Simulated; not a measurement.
Consider Ta$_{2}$CN.

Input

```
crystal:
  lattice:
    - [3.1726542527, 0.0, 0.0]
    - [0.0, 3.1726542527, 0.0]
    - [0.0, 0.0, 4.4969047791]
  atoms:
    - { symbol: Ta, position: [0.0, 0.0, 0.0] }
    - { symbol: Ta, position: [0.5, 0.5, 0.5] }
    - { symbol: C, position: [0.0, 0.0, 0.5] }
    - { symbol: "N", position: [0.5, 0.5, 0.0] }
basis:
  ecutwfc: 420
kpoints:
  mp_grid: { grid: [14, 14, 10] }
hamiltonian:
  xc: pbe
scf:
  occupations: { method: gaussian, width: 0.1 }
output:
  forces: true
  stress: true
  eigenvalues: true
  write_density: true
  write_potential: true
  elf: true
  volumetric_format: npy
relax:
  adjacent_minimum: "off"
  f_tol: 0.01
  max_steps: 30
  cell: { stress_tol: 0.1, fix: [volume] }
```

Run with:

```sh
dft run input.yaml --threads 1 --pin off --max-ram 2560MiB --backend cpu --events-out ev --progress --plain --runs-dir out
```

Below, planes, directions and counts refer to the conventional cell (a = 3.17 Å, b = 3.17 Å, c = 4.50 Å, α = 90.00°, β = 90.00°, γ = 90.00°).

The fields are those of the relaxed geometry.

Space group P4/mmm; a structure from a database of computed crystals, not necessarily the ambient phase; changed on purpose from its base cell (volume × 1.03, shape and atoms relaxed); computed pressure about −9 GPa in this cell; computed without spin polarisation.

All numbers below come from DFT PBE, scalar-relativistic, plane waves, PAW.

**What will maps of the valence pseudo-density and electron localisation function show?**

Ta–N (2.24 Å): ρ at the midpoint is about 0.5 e/Å³; the ELF peaks at about 0.80 in the valence shell of N, 0.6 Å from its nucleus, and is about 0.15 at the midpoint; no localised pair shows between them.
Ta–C (2.24 Å): ρ at the midpoint is about 0.55 e/Å³; the ELF peaks at about 0.75 in the valence shell of C, 0.7 Å from its nucleus, and is about 0.25 at the midpoint.

**Does the calculation give a band gap?**

It has no gap at the Fermi level in this calculation; for some compounds with open d or f shells that is a failure of the functional, or of the magnetic order tried, and not a property.

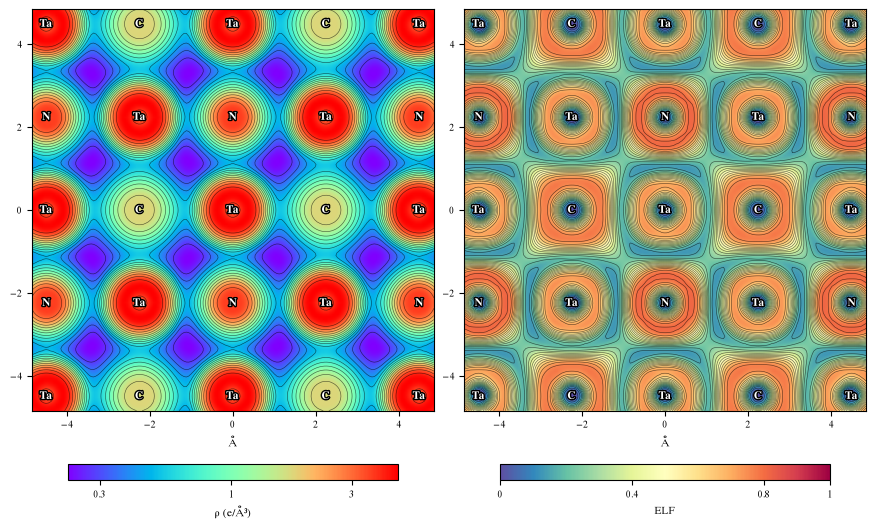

Computed valence pseudo-density and electron localisation function on the (11̄0) plane of the conventional cell, in this order. 

In a PAW calculation such maps are meaningful between the atoms, not at the nuclei.

The PBE fixed-volume relaxation behind this (4 atoms in its input) needed 24 s (wall time) on one thread of Intel Xeon Platinum 8259CL (Skylake/Cascade Lake). The host was shared with other jobs. The program was a development build.
